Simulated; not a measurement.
**ZrO₂: a changed input and its effect**

System: ZrO₂ (Fm-3m, 3 atoms in the cell).
Method of the first run: DFT, PBE, plane waves, PAW, Ueff = 6 eV on Zr d, no spin polarisation.

The structure derives from an entry of the Crystallography Open Database. Text and figures count atoms from 1; the logs count them from 0 in places.

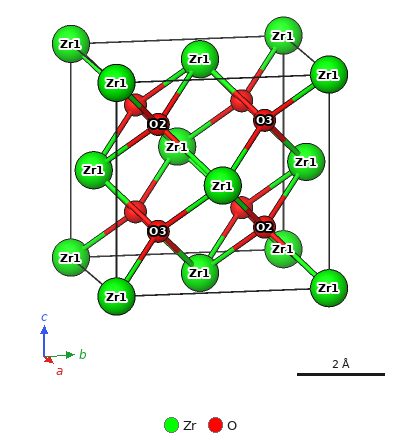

The structure (ball-and-stick view of the cell 4 times as large as that of the calculation, set on its symmetry axes, seen slightly off an axis; atoms are numbered from 1 in the order of the input). An atom can appear more than once, as a periodic image.

## Input file, the first run
```yaml
crystal:
  lattice:
    - [0.0, 2.5056815393, 2.5056815393]
    - [2.5056815393, 0.0, 2.5056815393]
    - [2.5056815393, 2.5056815393, 0.0]
  atoms:
    - { symbol: Zr, position: [0.0, 0.0, 0.0] }
    - { symbol: O, position: [0.25, 0.25, 0.25] }
    - { symbol: O, position: [0.75, 0.75, 0.75] }
basis:
  ecutwfc: 420
kpoints:
  mp_grid: { grid: [8, 8, 8] }
hamiltonian:
  xc: pbe
  hubbard: { sites: [{ species: Zr, l: d, u_eff: 6.0 }], double_counting: fll }
scf:
  occupations: { method: gaussian, width: 0.02 }
  mixing: { preconditioner: none }
output:
  forces: true
  eigenvalues: true
  stress: true
```

Command:
```bash
dft run input.yaml --threads 1 --pin off --max-ram 2560MiB --backend cpu --events-out ev --progress --plain --runs-dir out
```

Hardware: 1 thread of Arm Neoverse V1, 24 GiB of memory available, shared host.

## Output, shortened to warnings, some set-up lines, iterations and results (the first run)
```
Basis set: ecut = 420 eV, 609 PW (Γ), exchange–correlation on 48×48×48 points (8 copies of the dense FFT grid, shifted against one another)
Symmetry: 48 space group operations
k-points: 29 of 512
Initial density: superposition of atomic densities (chi_scale 0.1, normalization cell, long waves kept (reshape's long-wave potential 0.00 eV rms))
[...]
SCF iter   1: F=—  HF=-5319.407830 eV  |F-HF|=—  |Δ(HF+E_count)|=         —  Δρ=9.31e-2  dr2=2.86e0  ethr=3.10e-3  ⟨swp⟩=5.9  Hψ=2095  notcnv=0
SCF iter   2: F=—  HF=-5319.064491 eV  |F-HF|=—  |Δ(HF+E_count)|=   3.43e-1  Δρ=7.07e-2  dr2=8.94e-1  ethr=3.10e-3  ⟨swp⟩=2.6  Hψ=1063  notcnv=0
SCF iter   3: F=—  HF=-5318.902991 eV  |F-HF|=—  |Δ(HF+E_count)|=   1.62e-1  Δρ=2.03e-2  dr2=8.73e-2  ethr=3.10e-3  ⟨swp⟩=2.0  Hψ=788  notcnv=0
SCF iter   4: F=—  HF=-5318.943783 eV  |F-HF|=—  |Δ(HF+E_count)|=   4.08e-2  Δρ=3.38e-3  dr2=2.47e-3  ethr=3.64e-4  ⟨swp⟩=2.0  Hψ=796  notcnv=0
SCF iter   5: F=—  HF=-5318.946475 eV  |F-HF|=—  |Δ(HF+E_count)|=   2.69e-3  Δρ=6.66e-4  dr2=8.23e-5  ethr=1.03e-5  ⟨swp⟩=2.7  Hψ=908  notcnv=0
SCF iter   6: F=—  HF=-5318.946574 eV  |F-HF|=—  |Δ(HF+E_count)|=   9.84e-5  Δρ=1.65e-4  dr2=6.13e-6  ethr=3.43e-7  ⟨swp⟩=2.4  Hψ=752  notcnv=0
SCF iter   7: F=—  HF=-5318.946573 eV  |F-HF|=—  |Δ(HF+E_count)|=   1.11e-6  Δρ=3.84e-5  dr2=2.32e-7  ethr=2.56e-8  ⟨swp⟩=2.1  Hψ=600  notcnv=0
SCF iter   8: F=-5318.946573 eV  HF=-5318.946573 eV  |F-HF|=3.18e-10  |Δ(HF+E_count)|=   1.32e-8  Δρ=2.04e-6  dr2=3.33e-10  ethr=4.17e-10  ⟨swp⟩=5.2  Hψ=1825  notcnv=0
SCF 1 converged in 8 iterations: F = -5318.946573 eV  dr2 = 3.33e-10
SCF converged after 8 iterations
Free energy (F): -5318.946573 eV
Harris-Foulkes:  -5318.946573 eV  (|F-HF|=3.18e-10)
Internal energy: -5318.946573 eV  (E = F + TS)
E sigma→0 (E₀):  -5318.946573 eV
Fermi energy:    15.973110 eV
--- Per-component energies (eV) ---
  E_band       = -36.756794
  E_kinetic    = 694.817689
  E_local      = -1106.527286  (includes V_loc(G=0)·N_el)
  E_nonlocal   = 170.179955
  E_hartree    = 368.796075
  E_xc         = -314.059687
  E_vxc        = -385.584054  (∫ρ·V_xc dr)
  E_hubbard    = 4.517545  (on-site DFT+U / exact-exchange correction)
  E_vhub       = 3.265208  (the Hubbard potential's part of the band-sum identity)
  E_paw        = -3269.327858  (= ΣΔE_a)
  E_vpaw       = -150.505531  (= ΣTr[D̂ρ^β])
  E_aug_tail   = 0.005040  (compensation charges beyond the density's cutoff)
  E_ewald      = -1867.348047
  E_smearing   = -0.000000  (= −TS)
  E_closure    = -0.000000  (closes the sum)
  Σ components = -5318.946573   (vs F -5318.946573, Δ=0.00e0)
--- Forces (eV/Å), atoms counted from 1 ---
  atom   1  Zr    -0.00000000     0.00000000    -0.00000000
  atom   2  O      0.00000000     0.00000000    -0.00000000
  atom   3  O      0.00000000    -0.00000000     0.00000000
  max |Σ_I F_I| component: 2.89e-18 eV/Å
--- Stress (GPa, compression-positive) ---
       25.673927      -0.000000      -0.000000
        0.000000      25.673927       0.000000
       -0.000000       0.000000      25.673927
  P = ⅓ Tr σ = 25.6739 GPa (256.739 kbar)
Occupation matrices written to [file]
```

For the second run the input was changed thus:
```diff
-  hubbard: { sites: [{ species: Zr, l: d, u_eff: 6.0 }], double_counting: fll }
-  mixing: { preconditioner: none }
+  write_density: true
+  write_potential: true
+  elf: true
+  volumetric_format: npy
```

What does this change do to the results?

The total energies belong to different models, so their difference says nothing on which is more stable or more accurate. The gap on the mesh goes from 5.04 to 3.49 eV. The pressure goes from 25.67 to 16.67 GPa. The SCF takes 6 iterations against 8. The two runs start from different initial densities, which also moves the count.

## Output, shortened to warnings, some set-up lines, iterations and results (the second run)
```
Basis set: ecut = 420 eV, 609 PW (Γ), exchange–correlation on 48×48×48 points (8 copies of the dense FFT grid, shifted against one another)
Symmetry: 48 space group operations
k-points: 29 of 512
Initial density: superposition of atomic densities (neutral atoms: chi_scale 0, normalization atom), corrected by the library's trained network
[...]
SCF iter   1: F=—  HF=-5323.721301 eV  |F-HF|=—  |Δ(HF+E_count)|=         —  Δρ=2.26e-3  dr2=9.34e-4  ethr=1.77e-3  ⟨swp⟩=6.1  Hψ=2244  notcnv=0
SCF iter   2: F=—  HF=-5323.721175 eV  |F-HF|=—  |Δ(HF+E_count)|=   1.26e-4  Δρ=1.43e-3  dr2=4.27e-4  ethr=3.89e-6  ⟨swp⟩=2.0  Hψ=1160  notcnv=0
SCF iter   3: F=—  HF=-5323.721124 eV  |F-HF|=—  |Δ(HF+E_count)|=   5.06e-5  Δρ=6.40e-4  dr2=2.11e-5  ethr=1.78e-6  ⟨swp⟩=2.0  Hψ=647  notcnv=0
SCF iter   4: F=—  HF=-5323.721120 eV  |F-HF|=—  |Δ(HF+E_count)|=   4.60e-6  Δρ=1.58e-4  dr2=1.49e-6  ethr=8.81e-8  ⟨swp⟩=2.0  Hψ=798  notcnv=0
SCF iter   5: F=-5323.721126 eV  HF=-5323.721126 eV  |F-HF|=4.50e-8  |Δ(HF+E_count)|=   6.00e-6  Δρ=1.76e-5  dr2=3.23e-8  ethr=6.22e-9  ⟨swp⟩=2.0  Hψ=812  notcnv=0
SCF iter   6: F=-5323.721126 eV  HF=-5323.721126 eV  |F-HF|=5.89e-10  |Δ(HF+E_count)|=   5.60e-8  Δρ=3.14e-6  dr2=1.74e-9  ethr=1.35e-10  ⟨swp⟩=5.7  Hψ=2799  notcnv=0
SCF 1 converged in 6 iterations: F = -5323.721126 eV  dr2 = 1.74e-9
SCF converged after 6 iterations
Free energy (F): -5323.721126 eV
Harris-Foulkes:  -5323.721126 eV  (|F-HF|=5.89e-10)
Internal energy: -5323.721126 eV  (E = F + TS)
E sigma→0 (E₀):  -5323.721126 eV
Fermi energy:    14.672534 eV
--- Per-component energies (eV) ---
  E_band       = -42.471766
  E_kinetic    = 692.512377
  E_local      = -1104.061998  (includes V_loc(G=0)·N_el)
  E_nonlocal   = 171.324078
  E_hartree    = 366.417829
  E_xc         = -313.278976
  E_vxc        = -384.636770  (∫ρ·V_xc dr)
  E_paw        = -3269.291370  (= ΣΔE_a)
  E_vpaw       = -150.448669  (= ΣTr[D̂ρ^β])
  E_aug_tail   = 0.004981  (compensation charges beyond the density's cutoff)
  E_ewald      = -1867.348047
  E_smearing   = -0.000000  (= −TS)
  E_closure    = 0.000000  (closes the sum)
  Σ components = -5323.721126   (vs F -5323.721126, Δ=0.00e0)
--- Forces (eV/Å), atoms counted from 1 ---
  atom   1  Zr    -0.00000000     0.00000000    -0.00000000
  atom   2  O      0.00000000     0.00000000    -0.00000000
  atom   3  O      0.00000000     0.00000000    -0.00000000
  max |Σ_I F_I| component: 1.04e-17 eV/Å
--- Stress (GPa, compression-positive) ---
       16.672730       0.000000      -0.000000
        0.000000      16.672730       0.000000
       -0.000000      -0.000000      16.672730
  P = ⅓ Tr σ = 16.6727 GPa (166.727 kbar)
```

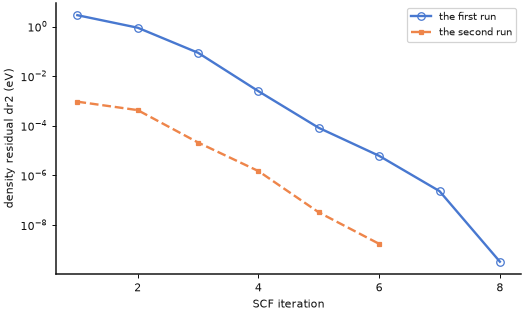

Convergence of the two runs: density residual dr2 against the SCF iteration. The first run takes 8 iterations in all, and the second run takes 6.

## The two runs side by side

| quantity | the first run | the second run |
| --- | --- | --- |
| outcome | converged | converged |
| free energy per atom (eV) | −1772.9822 | −1774.5737 |
| gap on the mesh (eV) | 5.04 | 3.49 |
| pressure (GPa) | 25.67 | 16.67 |
| largest force (eV/Å) | 0.000 | 0.000 |
| SCF iterations | 8 | 6 |
| irreducible k-points | 29 | 29 |
| plane waves at Γ | 609 | 609 |
| wall time (shared host) | 2.1 s | 1.3 s |

For the first run: The cell is under a pressure of 26 GPa at this level, so it is not at its volume of zero pressure. For the second run: The cell is under a pressure of 16.7 GPa at this level, so it is not at its volume of zero pressure.
